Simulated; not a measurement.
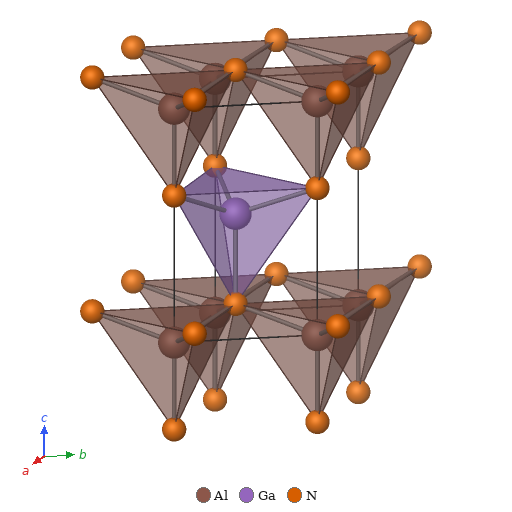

System: interstitial (added H) in AlGaN₂. The picture shows the cell.

Structure:
```
CELL_PARAMETERS angstrom
3.17220 0.00000 0.00000
-1.58610 2.74720 0.00000
0.00000 0.00000 5.14280
ATOMIC_POSITIONS crystal
Al 0.00000 0.00000 0.99930
Ga 0.66667 0.33333 0.49730
N 0.66667 0.33333 0.11170
N 0.00000 0.00000 0.62820
```

Input of one of the runs behind the figure:
```
crystal:
  lattice:
    - [0.0, 0.0, 5.1427755772]
    - [1.0e-10, 5.4944476051, 0.0]
    - [-4.7583312058, -2.7472238025, 0.0]
  atoms:
    - { symbol: Al, position: [0.9950289333, 0.6647375398, 0.3329400871] }
    - { symbol: Al, position: [0.9950289333, 0.3317974526, 0.6670599129] }
    - { symbol: Al, position: [0.9949974671, -0.0011575991, 0.0] }
    - { symbol: Ga, position: [0.4945795802, 0.3317128269, 0.3290018303] }
    - { symbol: Ga, position: [0.4945795802, 1.0027109966, 0.6709981697] }
    - { symbol: Ga, position: [0.4943751897, 0.6606949197, 1.0] }
    - { symbol: "N", position: [0.104627813, 0.3318114329, 0.3354752086] }
    - { symbol: "N", position: [0.104627813, 0.9963362243, 0.6645247914] }
    - { symbol: "N", position: [0.1046202066, 0.6672980901, 1.0] }
    - { symbol: "N", position: [0.6272199332, 0.6710228978, 0.3393178553] }
    - { symbol: "N", position: [0.6272199332, 0.3317050425, 0.6606821447] }
    - { symbol: "N", position: [0.62722246, -0.0076274318, 0.0] }
    - { symbol: H, position: [0.3367388536, 0.3314576077, 0.0] }
  host:
    lattice:
      - [3.1722208039, 0.0, 0.0]
      - [-1.5861104019, 2.7472238026, 0.0]
      - [0.0, 0.0, 5.1427755772]
    atoms:
      - { symbol: Al, position: [0.0, 0.0, 0.9992953879] }
      - { symbol: Ga, position: [0.6666666667, 0.3333333333, 0.4972710442] }
      - { symbol: "N", position: [0.6666666667, 0.3333333333, 0.1116634289] }
      - { symbol: "N", position: [0.0, 0.0, 0.628170149] }
total_charge: -1
basis:
  ecutwfc: 420
  xc_grid: 2
kpoints:
  mp_grid: { grid: [2, 2, 2], shift: [0.0, 0.0, 0.0] }
hamiltonian:
  xc: pbe
scf:
  occupations: { method: gaussian, width: 0.01 }
output:
  forces: true
  stress: false
  eigenvalues: true
  charged_corrections:
    defect_position: [0.29166667, 0.3125, 0.0]
    epsilon: [[9.311, 0.0, 0.0], [0.0, 9.311, 0.0], [0.0, 0.0, 10.5141]]
  write_density: true
  write_potential: true
  elf: true
  volumetric_format: npy
relax:
  adjacent_minimum: "off"
  f_tol: 0.025
  max_steps: 45
```

Command:
```bash
dft run input.yaml --threads 4 --pin off --max-ram 8192MiB --backend cpu --events-out ev --progress --plain --runs-dir out
```

Computed with an electronic-structure code: charge states of a point defect in a periodic supercell, each relaxed, energies over the elements' standard states with the Fermi level at the host's valence band top, point-charge and potential alignment terms added, no band filling term, levels over that top; plane waves with PAW datasets; energies extrapolated to zero smearing. Level: PBE, allowed.

```tsv
setting	value
host atoms in supercell	12
wave cutoff	420 eV
k mesh	2×2×2
occupations	Gaussian
smearing width	0.01 eV
k shift	(0, 0, 0) (mesh steps)
start displacement	0 Å
defect kind	interstitial
added element	H
defect place	(0.3125, 0.625, 0.2917) (fraction of the host cell vector)
host gap	2.687 eV
static dielectric xx yy zz	(9.31, 9.31, 10.51)
```

Predict the formation energy of each charge state against the Fermi level.

The stable charge changes at 1.70 eV (+1/0) and 1.90 eV (0/−1) above the valence band top. Of the charges run, the lowest is +1 at the valence band top, +1 at mid-gap and −1 at the conduction band bottom, 2.69 eV higher. With the Fermi level at mid-gap the formation energy is 2.5 eV against the elements' standard states.

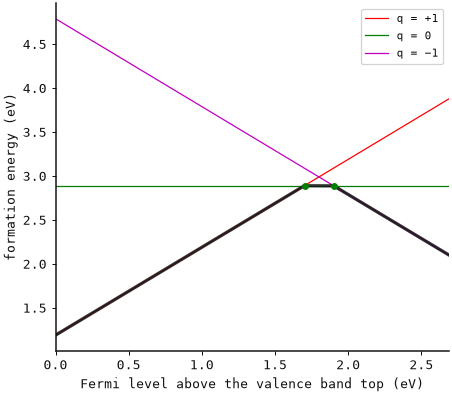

The thick line follows the lowest charge state; the axis spans the host's computed gap.

Note: a crossing between the sampled k points may be missed; charged cell in a neutralising background; coarse k mesh; fractional moment from partly filled bands; potential alignment in doubt; small supercell; symmetry that the supercell leaves at the site kept.

Wall times: PBE single point (12 atoms), 0.64 s; PBE relaxation (3 runs, 13 atoms), 5.3 to 11 s each. They ran on 4 threads of Intel Xeon at 2.6 GHz (Ice Lake). The times give a sense of scale, and aren't a controlled comparison. The machines were shared with other jobs. The program was a development build.
